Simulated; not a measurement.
Read the following structure.

```cif
data_structure
_symmetry_space_group_name_H-M 'P 1'
_symmetry_Int_Tables_number 1
_cell_length_a 4.3752
_cell_length_b 4.3752
_cell_length_c 5.5139
_cell_angle_alpha 90.000
_cell_angle_beta 90.000
_cell_angle_gamma 120.000
_cell_volume 91.41
loop_
_atom_site_label
_atom_site_type_symbol
_atom_site_fract_x
_atom_site_fract_y
_atom_site_fract_z
_atom_site_occupancy
Al1 Al 0.33333 0.66667 0.68597 1
Ru1 Ru 0.33333 0.66667 0.14737 1
Al2 Al 0.00000 0.00000 0.01930 1
Ru2 Ru 0.00000 0.00000 0.48070 1
Al3 Al 0.66667 0.33333 0.35263 1
Ru3 Ru 0.66667 0.33333 0.81403 1
```

> What does this file describe?

The stoichiometry is AlRu. Symmetry: R3m (No. 160), rhombohedral (trigonal R) lattice. It has 6 atoms to the cell (3 Al, 3 Ru). The Al atoms are each bonded to seven Ru at 2.54 to 2.77 Å. The neighbours of Ru are seven Al at 2.54 to 2.77 Å. Some metal-metal contacts may not be counted. The bonds build a three-dimensional framework.

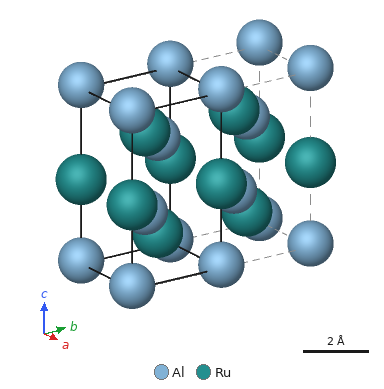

View slightly off an axis, drawn as a spheres-only model. The structure is repeated 1×2×1 times; solid lines mark one conventional unit cell.

It derives from a structure as deposited in the Crystallography Open Database. The cell was then strained or its atoms displaced on purpose. An electronic-structure calculation with the program was run on it.

At this level of theory the cell isn't at rest (stretched, at -16 GPa), so its distances can differ from those at equilibrium, the more so the softer the solid.

The PBE single point behind this (2 atoms in its input) needed 9.2 s (wall time) on one thread (processor not recorded). The program was a development build.
